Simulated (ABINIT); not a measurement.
Effective mass calculation of BaLiF₃ (part 3 of 3)

BaLiF₃ (Pm-3m, 5 atoms in the cell); Kohn-Sham DFT of a periodic cell, PBE, spin-orbit coupling, JTH PAW PBE v2.0, no spin polarisation (ABINIT 10.8.3); cutoff 517.02 eV, 5×5×5 k-mesh, fixed occupations. The structure derives from a Materials Project entry.

Geometry of the input (Å; fractional positions):
```
3.9886  0.0000  0.0000
0.0000  3.9886  0.0000
0.0000  0.0000  3.9886
Ba 0.0000  0.0000  0.0000
F  0.5000  0.0000  0.5000
F  0.5000  0.5000  0.0000
F  0.0000  0.5000  0.5000
Li 0.5000  0.5000  0.5000
```

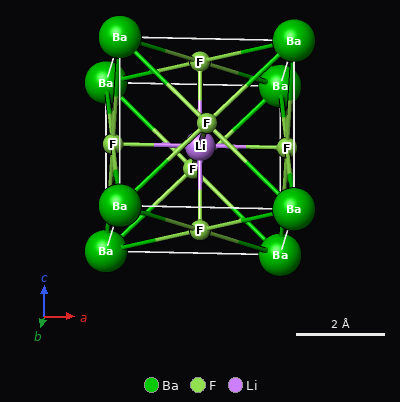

Figure 1. The structure (ball-and-stick view of the cell of the calculation, seen at an oblique angle).

What the program printed, continued:
```
 Mean square residual over all n,k,spin=   42.293E-22; max=  94.253E-22
 dfpt_looppert : ek2=    4.7253495814E+01
          f-sum rule ratio=    1.1219220576E+00
 Expectation of eigenvalue derivatives (hartree) for nkpt=   1  k points:
  (in case of degenerate eigenvalues, averaged derivative)
 kpt#   1, nband= 42, wtk=  1.00000, kpt=  0.0000  0.0000  0.0000 (reduced coord)
  -0.00000   -0.00000    0.00000    0.00000   -0.00000   -0.00000    0.00000    0.00000
   0.00000    0.00000   -0.00000   -0.00000    0.00000    0.00000    0.00000    0.00000
  -0.00000   -0.00000   -0.00000   -0.00000   -0.00000   -0.00000    0.00000    0.00000
   0.00000    0.00000   -0.00000   -0.00000   -0.00000   -0.00000   -0.00000   -0.00000
  -0.00000   -0.00000   -0.00000   -0.00000   -0.00000   -0.00000    0.00000    0.00000
  -0.00002   -0.00001

 2DEtotal=   -0.2710604229E+02 Ha. Also 2DEtotal=   -0.737592986298E+03 eV
    (  non-var. 2DEtotal :   -2.7106316503E+01 Ha)

--------------------------------------------------------------------------------
 Perturbation wavevector (in red.coord.)   0.000000  0.000000  0.000000
 Perturbation : derivative vs k along direction   2
 The set of symmetries contains only one element for this perturbation.
 symkpt : not enough symmetry to change the number of k points.

--------------------------------------------------------------------------------

--------------------------------------------------------------------------------

 Initialisation of the first-order wave-functions :
  ireadwf=   0

--- !BeginCycle
iteration_state: {dtset: 3, }
solver: {iscf: -3, nstep: 200, nline: 4, wfoptalg: 10, }
tolerances: {tolwfr: 1.00E-20, }
...

     iter   2DEtotal(Ha)        deltaE(Ha) residm    vres2
-ETOT  1  -27.083710206680     -2.708E+01 1.979E-02 0.000E+00
 ETOT  2  -27.106031243567     -2.232E-02 5.955E-05 0.000E+00
 ETOT  3  -27.106042235340     -1.099E-05 9.684E-09 0.000E+00
 ETOT  4  -27.106042255472     -2.013E-08 4.801E-11 0.000E+00
 ETOT  5  -27.106042255539     -6.763E-11 1.562E-14 0.000E+00
 ETOT  6  -27.106042255543     -3.272E-12 2.539E-17 0.000E+00
 ETOT  7  -27.106042255543     -2.842E-14 7.294E-20 0.000E+00
 ETOT  8  -27.106042255543     -1.421E-14 9.998E-21 0.000E+00

 At SCF step    8   max residual=  1.00E-20 < tolwfr=  1.00E-20 =>converged.
================================================================================

 ----iterations are completed or convergence reached----

 Mean square residual over all n,k,spin=   49.527E-22; max=  99.975E-22
 dfpt_looppert : ek2=    4.7253495814E+01
          f-sum rule ratio=    1.1218995317E+00
 Expectation of eigenvalue derivatives (hartree) for nkpt=   1  k points:
  (in case of degenerate eigenvalues, averaged derivative)
 kpt#   1, nband= 42, wtk=  1.00000, kpt=  0.0000  0.0000  0.0000 (reduced coord)
   0.00000    0.00000    0.00000    0.00000    0.00000    0.00000   -0.00000   -0.00000
  -0.00000   -0.00000   -0.00000   -0.00000    0.00000    0.00000    0.00000    0.00000
  -0.00000   -0.00000   -0.00000   -0.00000   -0.00000   -0.00000    0.00000    0.00000
   0.00000    0.00000    0.00000    0.00000   -0.00000   -0.00000   -0.00000   -0.00000
  -0.00000   -0.00000    0.00000    0.00000    0.00000    0.00000   -0.00000   -0.00000
   0.00003   -0.00004

 2DEtotal=   -0.2710604226E+02 Ha. Also 2DEtotal=   -0.737592985415E+03 eV
    (  non-var. 2DEtotal :   -2.7105797570E+01 Ha)

--------------------------------------------------------------------------------
 Perturbation wavevector (in red.coord.)   0.000000  0.000000  0.000000
 Perturbation : derivative vs k along direction   3
 The set of symmetries contains only one element for this perturbation.
 symkpt : not enough symmetry to change the number of k points.

--------------------------------------------------------------------------------

--------------------------------------------------------------------------------

 Initialisation of the first-order wave-functions :
  ireadwf=   0

--- !BeginCycle
iteration_state: {dtset: 3, }
solver: {iscf: -3, nstep: 200, nline: 4, wfoptalg: 10, }
tolerances: {tolwfr: 1.00E-20, }
...

     iter   2DEtotal(Ha)        deltaE(Ha) residm    vres2
-ETOT  1  -27.084834306603     -2.708E+01 2.960E-02 0.000E+00
 ETOT  2  -27.106027668665     -2.119E-02 8.027E-05 0.000E+00
 ETOT  3  -27.106042234352     -1.457E-05 4.886E-08 0.000E+00
 ETOT  4  -27.106042277378     -4.303E-08 1.392E-10 0.000E+00
 ETOT  5  -27.106042277405     -2.636E-11 5.670E-14 0.000E+00
 ETOT  6  -27.106042277402      2.732E-12 2.071E-16 0.000E+00
 ETOT  7  -27.106042277402     -3.197E-14 1.385E-19 0.000E+00
 ETOT  8  -27.106042277402     -1.421E-14 9.993E-21 0.000E+00

 At SCF step    8   max residual=  9.99E-21 < tolwfr=  1.00E-20 =>converged.
================================================================================

 ----iterations are completed or convergence reached----

 Mean square residual over all n,k,spin=   44.854E-22; max=  99.930E-22
 dfpt_looppert : ek2=    4.7253495814E+01
          f-sum rule ratio=    1.1219109725E+00
 Expectation of eigenvalue derivatives (hartree) for nkpt=   1  k points:
  (in case of degenerate eigenvalues, averaged derivative)
 kpt#   1, nband= 42, wtk=  1.00000, kpt=  0.0000  0.0000  0.0000 (reduced coord)
  -0.00000   -0.00000    0.00000    0.00000    0.00000    0.00000    0.00000    0.00000
   0.00000    0.00000    0.00000    0.00000   -0.00000   -0.00000   -0.00000   -0.00000
  -0.00000   -0.00000   -0.00000   -0.00000   -0.00000   -0.00000    0.00000    0.00000
   0.00000    0.00000    0.00000    0.00000   -0.00000   -0.00000   -0.00000   -0.00000
  -0.00000   -0.00000   -0.00000   -0.00000   -0.00000   -0.00000   -0.00000   -0.00000
  -0.00001   -0.00000

 2DEtotal=   -0.2710604228E+02 Ha. Also 2DEtotal=   -0.737592986010E+03 eV
    (  non-var. 2DEtotal :   -2.7106060197E+01 Ha)

 CALCULATION OF EFFECTIVE MASSES
 NOTE : Additional infos (eff. mass eigenvalues, eigenvectors and, if degenerate, average mass) are available in stdout.

 COMMENTS:
 - At k-point ( 0.000, 0.000, 0.000), bands    31 through    34
   are DEGENERATE (effective mass tensor is therefore not defined).
   See Section IIIB Eqs. (67)-(70) and Appendix E of PRB 93 205147 (2016).
 - Angular average effective mass for Frohlich model is to be averaged over degenerate bands. See later.
 - Associated theta integrals calculated with ntheta=     60 points.

 K-point ( 0.000, 0.000, 0.000) | band =    31
 Transport equivalent effective mass tensor:
             -1.0585783614             -0.0000002194             -0.0000005369
             -0.0000002194             -1.0585934899             -0.0000047922
             -0.0000005369             -0.0000047922             -1.0585822666
 Transport equivalent effective mass tensor eigenvalues:
             -1.0585952668             -1.0585805809             -1.0585782703
 Angular average effective mass 1/(<1/m>)=  -1.0210153094
 Angular average effective mass for Frohlich model (<m**0.5>)**2=  -1.0235044999
 Effective masses along directions: (cart. coord. / red. coord. -> eff. mass)
    1:   1.000000  0.000000  0.000000 /   1.000000  0.000000  0.000000 ->  -1.1908741867
    2:   0.000000  1.000000  0.000000 /   0.000000  1.000000  0.000000 ->  -1.1908694424
    3:   0.000000  0.000000  1.000000 /   0.000000  0.000000  1.000000 ->  -1.1908614699
    4:   0.707107  0.707107  0.000000 /   0.707107  0.707107  0.000000 ->  -0.9885845194
    5:   0.577350  0.577350  0.577350 /   0.577350  0.577350  0.577350 ->  -0.9479286022

 K-point ( 0.000, 0.000, 0.000) | band =    32
 Transport equivalent effective mass tensor:
             -1.0586001580              0.0000018382             -0.0000024168
              0.0000018382             -1.0586138309              0.0000023558
             -0.0000024168              0.0000023558             -1.0585948825
 Transport equivalent effective mass tensor eigenvalues:
             -1.0586144390             -1.0586006122             -1.0585938203
 Angular average effective mass 1/(<1/m>)=  -1.0210380270
 Angular average effective mass for Frohlich model (<m**0.5>)**2=  -1.0235269298
 Effective masses along directions: (cart. coord. / red. coord. -> eff. mass)
    1:   1.000000  0.000000  0.000000 /   1.000000  0.000000  0.000000 ->  -1.1908814771
    2:   0.000000  1.000000  0.000000 /   0.000000  1.000000  0.000000 ->  -1.1908843040
    3:   0.000000  0.000000  1.000000 /   0.000000  0.000000  1.000000 ->  -1.1908764256
    4:   0.707107  0.707107  0.000000 /   0.707107  0.707107  0.000000 ->  -0.9886128857
    5:   0.577350  0.577350  0.577350 /   0.577350  0.577350  0.577350 ->  -0.9479470961

 K-point ( 0.000, 0.000, 0.000) | band =    33
 Transport equivalent effective mass tensor:
             -9.4065980320              0.0000257869             -0.0000147970
              0.0000257869             -9.4071269147             -0.0000011254
             -0.0000147970             -0.0000011254             -9.4067333117
 Transport equivalent effective mass tensor eigenvalues:
             -9.4071281694             -9.4067349044             -9.4065951846
 Angular average effective mass 1/(<1/m>)=  -5.0167403955
 Angular average effective mass for Frohlich model (<m**0.5>)**2=  -5.2829387412
 Effective masses along directions: (cart. coord. / red. coord. -> eff. mass)
    1:   1.000000  0.000000  0.000000 /   1.000000  0.000000  0.000000 ->  -2.9495743957
    2:   0.000000  1.000000  0.000000 /   0.000000  1.000000  0.000000 ->  -2.9497625715
    3:   0.000000  0.000000  1.000000 /   0.000000  0.000000  1.000000 ->  -2.9496077543
    4:   0.707107  0.707107  0.000000 /   0.707107  0.707107  0.000000 ->  -5.9807736945
    5:   0.577350  0.577350  0.577350 /   0.577350  0.577350  0.577350 ->  -8.0767811043

 K-point ( 0.000, 0.000, 0.000) | band =    34
 Transport equivalent effective mass tensor:
             -9.4068819208              0.0000302764              0.0000023456
              0.0000302764             -9.4072914401              0.0000069688
              0.0000023456              0.0000069688             -9.4071206342
 Transport equivalent effective mass tensor eigenvalues:
             -9.4072939315             -9.4071204028             -9.4068796608
 Angular average effective mass 1/(<1/m>)=  -5.0170065696
 Angular average effective mass for Frohlich model (<m**0.5>)**2=  -5.2832112336
 Effective masses along directions: (cart. coord. / red. coord. -> eff. mass)
    1:   1.000000  0.000000  0.000000 /   1.000000  0.000000  0.000000 ->  -2.9496836960
    2:   0.000000  1.000000  0.000000 /   0.000000  1.000000  0.000000 ->  -2.9498904582
    3:   0.000000  0.000000  1.000000 /   0.000000  0.000000  1.000000 ->  -2.9498304249
    4:   0.707107  0.707107  0.000000 /   0.707107  0.707107  0.000000 ->  -5.9809625401
    5:   0.577350  0.577350  0.577350 /   0.577350  0.577350  0.577350 ->  -8.0768322051

 Angular average effective mass for Frohlich model, averaged over degenerate bands.
 Value of     (<<m**0.5>>)**2 =     2.739329E+00
 Absolute Value of <<m**0.5>> =     1.655092E+00

 COMMENTS:
 - At k-point ( 0.000, 0.000, 0.000), bands    35 through    38
   are DEGENERATE (effective mass tensor is therefore not defined).
   See Section IIIB Eqs. (67)-(70) and Appendix E of PRB 93 205147 (2016).
 - Angular average effective mass for Frohlich model is to be averaged over degenerate bands. See later.
 - Associated theta integrals calculated with ntheta=     60 points.

 K-point ( 0.000, 0.000, 0.000) | band =    35
 Transport equivalent effective mass tensor:
              0.6614481777              0.0000000000              0.0000000001
              0.0000000000              0.6613270619             -0.0000000000
              0.0000000001             -0.0000000000              0.6609473494
 Transport equivalent effective mass tensor eigenvalues:
              0.6614481777              0.6613270619              0.6609473494
 Angular average effective mass 1/(<1/m>)=   0.6440867245
 Angular average effective mass for Frohlich model (<m**0.5>)**2=   0.6451949540
 Effective masses along directions: (cart. coord. / red. coord. -> eff. mass)
    1:   1.000000  0.000000  0.000000 /   1.000000  0.000000  0.000000 ->   0.7068633245
    2:   0.000000  1.000000  0.000000 /   0.000000  1.000000  0.000000 ->   0.7068633245
    3:   0.000000  0.000000  1.000000 /   0.000000  0.000000  1.000000 ->   0.7068633246
    4:   0.707107  0.707107  0.000000 /   0.707107  0.707107  0.000000 ->   0.6312405873
    5:   0.577350  0.577350  0.577350 /   0.577350  0.577350  0.577350 ->   0.5704136230

 K-point ( 0.000, 0.000, 0.000) | band =    36
 Transport equivalent effective mass tensor:
              0.6614481773             -0.0000000000             -0.0000000000
             -0.0000000000              0.6613270617             -0.0000000000
             -0.0000000000             -0.0000000000              0.6609473491
 Transport equivalent effective mass tensor eigenvalues:
              0.6614481773              0.6613270617              0.6609473491
 Angular average effective mass 1/(<1/m>)=   0.6440867240
 Angular average effective mass for Frohlich model (<m**0.5>)**2=   0.6451949535
 Effective masses along directions: (cart. coord. / red. coord. -> eff. mass)
    1:   1.000000  0.000000  0.000000 /   1.000000  0.000000  0.000000 ->   0.7068633245
    2:   0.000000  1.000000  0.000000 /   0.000000  1.000000  0.000000 ->   0.7068633245
    3:   0.000000  0.000000  1.000000 /   0.000000  0.000000  1.000000 ->   0.7068633246
    4:   0.707107  0.707107  0.000000 /   0.707107  0.707107  0.000000 ->   0.6312405868
    5:   0.577350  0.577350  0.577350 /   0.577350  0.577350  0.577350 ->   0.5704136225

 K-point ( 0.000, 0.000, 0.000) | band =    37
 Transport equivalent effective mass tensor:
              0.5204885076             -0.0000000001             -0.0000000007
             -0.0000000001              0.5206259654             -0.0000000001
             -0.0000000007             -0.0000000001              0.5209115120
 Transport equivalent effective mass tensor eigenvalues:
              0.5209115120              0.5206259654              0.5204885076
 Angular average effective mass 1/(<1/m>)=   0.5115760452
 Angular average effective mass for Frohlich model (<m**0.5>)**2=   0.5121340797
 Effective masses along directions: (cart. coord. / red. coord. -> eff. mass)
    1:   1.000000  0.000000  0.000000 /   1.000000  0.000000  0.000000 ->   0.4778678127
    2:   0.000000  1.000000  0.000000 /   0.000000  1.000000  0.000000 ->   0.4778678129
    3:   0.000000  0.000000  1.000000 /   0.000000  0.000000  1.000000 ->   0.4778678142
    4:   0.707107  0.707107  0.000000 /   0.707107  0.707107  0.000000 ->   0.5199809126
    5:   0.577350  0.577350  0.577350 /   0.577350  0.577350  0.577350 ->   0.5700553108

 K-point ( 0.000, 0.000, 0.000) | band =    38
 Transport equivalent effective mass tensor:
              0.5204885072             -0.0000000000             -0.0000000000
             -0.0000000000              0.5206259646             -0.0000000000
             -0.0000000000             -0.0000000000              0.5209115099
 Transport equivalent effective mass tensor eigenvalues:
              0.5209115099              0.5206259646              0.5204885072
 Angular average effective mass 1/(<1/m>)=   0.5115760440
 Angular average effective mass for Frohlich model (<m**0.5>)**2=   0.5121340785
 Effective masses along directions: (cart. coord. / red. coord. -> eff. mass)
    1:   1.000000  0.000000  0.000000 /   1.000000  0.000000  0.000000 ->   0.4778678120
    2:   0.000000  1.000000  0.000000 /   0.000000  1.000000  0.000000 ->   0.4778678120
    3:   0.000000  0.000000  1.000000 /   0.000000  0.000000  1.000000 ->   0.4778678120
    4:   0.707107  0.707107  0.000000 /   0.707107  0.707107  0.000000 ->   0.5199809120
    5:   0.577350  0.577350  0.577350 /   0.577350  0.577350  0.577350 ->   0.5700553097

 Angular average effective mass for Frohlich model, averaged over degenerate bands.
 Value of     (<<m**0.5>>)**2 =     5.767459E-01
 Absolute Value of <<m**0.5>> =     7.594379E-01

 END OF EFFECTIVE MASSES SECTION

================================================================================

 ---- first-order wavefunction calculations are completed ----

 respfn : d/dk was computed, but no 2DTE, so no DDB output.

== END DATASET(S) ==============================================================
================================================================================

 -outvars: echo values of variables after computation  --------
            acell      1.8897261259E+00  1.8897261259E+00  1.8897261259E+00 Bohr
           etotal1    -1.0691425220E+02
           etotal3    -2.7106042277E+01
            fcart1    -0.0000000000E+00 -0.0000000000E+00 -0.0000000000E+00
                      -0.0000000000E+00 -0.0000000000E+00 -0.0000000000E+00
                      -0.0000000000E+00 -0.0000000000E+00 -0.0000000000E+00
                      -0.0000000000E+00 -0.0000000000E+00 -0.0000000000E+00
                      -0.0000000000E+00 -0.0000000000E+00 -0.0000000000E+00
            rprim      3.9885816400E+00  0.0000000000E+00  0.0000000000E+00
                       0.0000000000E+00  3.9885816400E+00  0.0000000000E+00
                       0.0000000000E+00  0.0000000000E+00  3.9885816400E+00
           strten1    -6.1993889035E-05 -6.1993889035E-05 -6.1993889035E-05
                       0.0000000000E+00  0.0000000000E+00  0.0000000000E+00
           xangst      0.0000000000E+00  0.0000000000E+00  0.0000000000E+00
                       1.9942908200E+00  0.0000000000E+00  1.9942908200E+00
                       1.9942908200E+00  1.9942908200E+00  0.0000000000E+00
                       0.0000000000E+00  1.9942908200E+00  1.9942908200E+00
                       1.9942908200E+00  1.9942908200E+00  1.9942908200E+00
             xred      0.0000000000E+00  0.0000000000E+00  0.0000000000E+00
                       5.0000000000E-01  0.0000000000E+00  5.0000000000E-01
                       5.0000000000E-01  5.0000000000E-01  0.0000000000E+00
                       0.0000000000E+00  5.0000000000E-01  5.0000000000E-01
                       5.0000000000E-01  5.0000000000E-01  5.0000000000E-01
 Calculation completed.
```

Results in brief:

- outcome: converged
- space group (tolerance 0.01 Å): Pm-3m (221)
- electrons treated: 34
- free energy: −2909.2850 eV
- Fermi energy of the self-consistent step: −0.296 eV
- pressure: 1.82 GPa
- largest force (length of the vector): under 0.001 eV/Å
- wall time: 57 s
- peak memory: 0.37 GiB

Remarks:

Points of doubt noted for this run: cutoff too low for stress; jth ba apart from other sets; mesh point may not be the band extremum.

Hardware: one thread of Arm Neoverse V2. The host was shared with other jobs.
